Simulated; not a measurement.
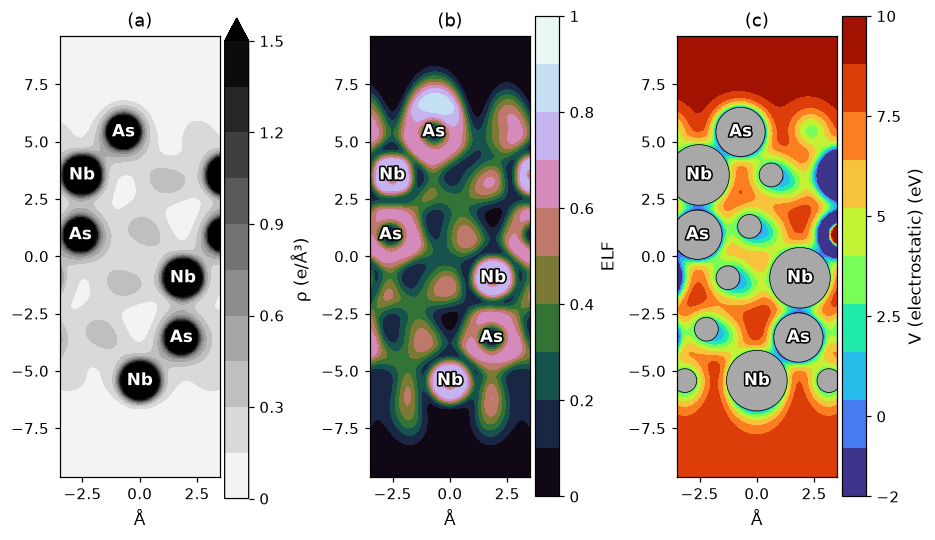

*NbAs (slab). (a) valence electron density; (b) ELF; (c) electrostatic potential energy of an electron on the (100) plane of the calculation cell, a cut from vacuum to vacuum. Grey discs cover the atomic cores in the potential map.*

Not relaxed (largest force component 1.8 eV/Å).

These are results of DFT PBEsol, scalar-relativistic, plane waves, PAW, not measurements.

```cif
data_structure
_symmetry_space_group_name_H-M 'P 1'
_symmetry_Int_Tables_number 1
_cell_length_a 4.8639
_cell_length_b 6.2860
_cell_length_c 25.8474
_cell_angle_alpha 90.000
_cell_angle_beta 90.000
_cell_angle_gamma 90.000
_cell_volume 790.28
loop_
_atom_site_label
_atom_site_type_symbol
_atom_site_fract_x
_atom_site_fract_y
_atom_site_fract_z
_atom_site_occupancy
Nb1 Nb 0.50000 0.57698 0.29016 1
Nb2 Nb 0.75000 0.07698 0.29016 1
As1 As 0.50000 0.86523 0.36279 1
As2 As 0.75000 0.36523 0.36279 1
Nb3 Nb 0.00000 0.72665 0.37693 1
Nb4 Nb 0.25000 0.22665 0.37693 1
As3 As 0.00000 0.01491 0.44955 1
As4 As 0.25000 0.51491 0.44955 1
Nb5 Nb 0.50000 0.87633 0.46369 1
Nb6 Nb 0.75000 0.37633 0.46369 1
As5 As 0.50000 0.16459 0.53631 1
As6 As 0.75000 0.66459 0.53631 1
Nb7 Nb 0.00000 0.02601 0.55045 1
Nb8 Nb 0.25000 0.52601 0.55045 1
As7 As 0.00000 0.31427 0.62307 1
As8 As 0.25000 0.81427 0.62307 1
Nb9 Nb 0.50000 0.17569 0.63721 1
Nb10 Nb 0.75000 0.67569 0.63721 1
As9 As 0.50000 0.46395 0.70984 1
As10 As 0.75000 0.96395 0.70984 1
```

Q: What do the fields say about this system?

A: The plane passes through Nb and As nuclei. Nb–As (2.61 Å): ρ is about 0.41 e/Å³ halfway; the ELF is about 0.40 at the midpoint. The density dies away to nearly zero in the vacuum. The features right at Nb lie inside the PAW spheres, where the map follows smoothed inner orbitals and isn't to be read closely. Outside the cores the potential energy rises away from the atoms and is highest in the vacuum; its zero is arbitrary.

Q: Does the calculation give a band gap?

A: It has no gap at the Fermi level in this calculation.

The PBEsol single point behind this (20 atoms in its input) took 45 s of wall time on 4 threads of Intel Xeon 6975P-C (Granite Rapids), with a peak memory of 3.5 GiB. The command was `dft run input.yaml --threads 4 --pin off --max-ram 10240MiB --backend cpu --events-out ev --progress --plain --runs-dir out`. The host was shared, so the time is rough. The program was a development build.
